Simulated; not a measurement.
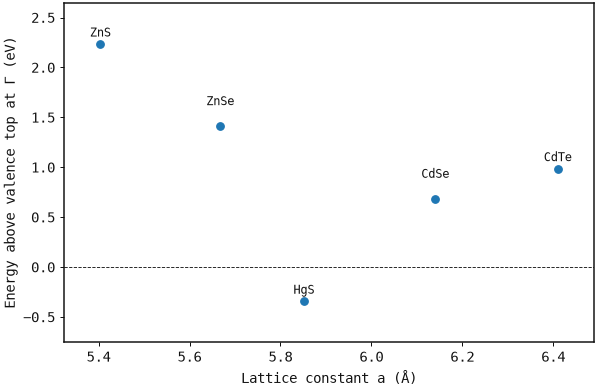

Lowest conduction level at Γ, counted from the valence-band top at Γ, for five zincblende crystals against the lattice constant, each in its database cell. A negative value at Γ means that the s-like level, then filled, lies under the p-like triplet: the bands are inverted and there is no gap. All by the program with revPBE, without spin-orbit coupling, no moments; potentials: built-in PAW.

> Does the value at Γ follow the lattice constant?

No: there is no clear trend (correlation −0.49). More than one element changes from compound to compound, so size isn't the only cause. The lowest value is −0.34 eV (HgS) and the highest 2.23 eV (ZnS).

| compound | a (Å) | k mesh | Γ (eV) |
| --- | --- | --- | --- |
| ZnS | 5.404 | 9×9×9 | 2.23 |
| ZnSe | 5.668 | 8×8×8 | 1.41 |
| HgS | 5.852 | 8×8×8 | −0.34 |
| CdSe | 6.141 | 8×8×8 | 0.68 |
| CdTe | 6.410 | 7×7×7 | 0.99 |

The PAW data sets were made with another functional. Spin-orbit coupling is left out, which matters for Hg, Te and Se. LDA, GGA and most meta-GGA functionals understate gaps. The usual form of HgS is cinnabar. The usual form of CdSe is wurtzite, though both occur. Whether the bands of zincblende HgS are inverted is disputed; GW and measurements point to a positive gap. The cells aren't all at rest for this functional, so they lie at different pressures.

Cost: 5 timed runs behind this (revPBE band structure; inputs of 2 atoms) took 2.1 to 9.9 s of wall time each (median 6 s), on 2 threads of various Arm Neoverse and Intel Xeon processors. Launch command of the longest: `dft run input.yaml --threads 2 --pin off --max-ram 5120MiB --backend cpu --events-out ev --progress --plain --runs-dir out`. The hosts were shared with other jobs. The program was a development build.
